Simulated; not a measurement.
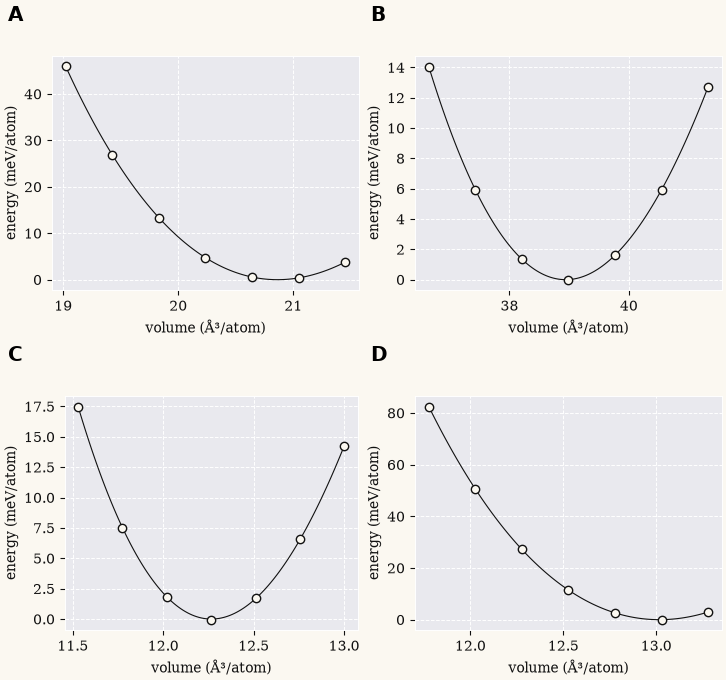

Each panel shows the energy against volume for one of these solids: GaP, P6_3mc (No. 186); MgO, F-43m (No. 216); PNO, Cc (No. 9); SnSe, F-43m (No. 216).

Method: plane-wave DFT, no spin polarisation; energies at scaled volumes of the given cell, shape and fractions fixed, counted from the fit's minimum, third-order Birch-Murnaghan fit. Level: PBE.

Q: Match the panels to the solids.

A: A is GaP (energy from 0.38 meV/atom to 45.91 meV/atom, V0 20.86 Å³/atom, B0 76.6 GPa); B is SnSe (energy from 0.00 meV/atom to 14.06 meV/atom, V0 38.94 Å³/atom, B0 30.5 GPa); C is MgO (energy from −0.05 meV/atom to 17.47 meV/atom, V0 12.27 Å³/atom, B0 114 GPa); D is PNO (energy from 0.02 meV/atom to 82.50 meV/atom, V0 13.02 Å³/atom, B0 186 GPa).

For GaP, limits of the calculation: the atomic fractions, and in a volume scan the shape, are frozen while scaling, which makes layered, chain and framework solids too stiff.

For PNO, limits of the calculation: the atomic fractions, and in a volume scan the shape, are frozen while scaling, which makes layered, chain and framework solids too stiff.

Timing: 4 timed runs behind this (PBE equation of state; inputs of 2 to 6 atoms) needed 7.4 to 86 s of wall time each, on 1 to 2 threads of Arm Neoverse V1 or Intel Xeon at 2.3 GHz. The hosts were shared with other jobs. The program was a development build.
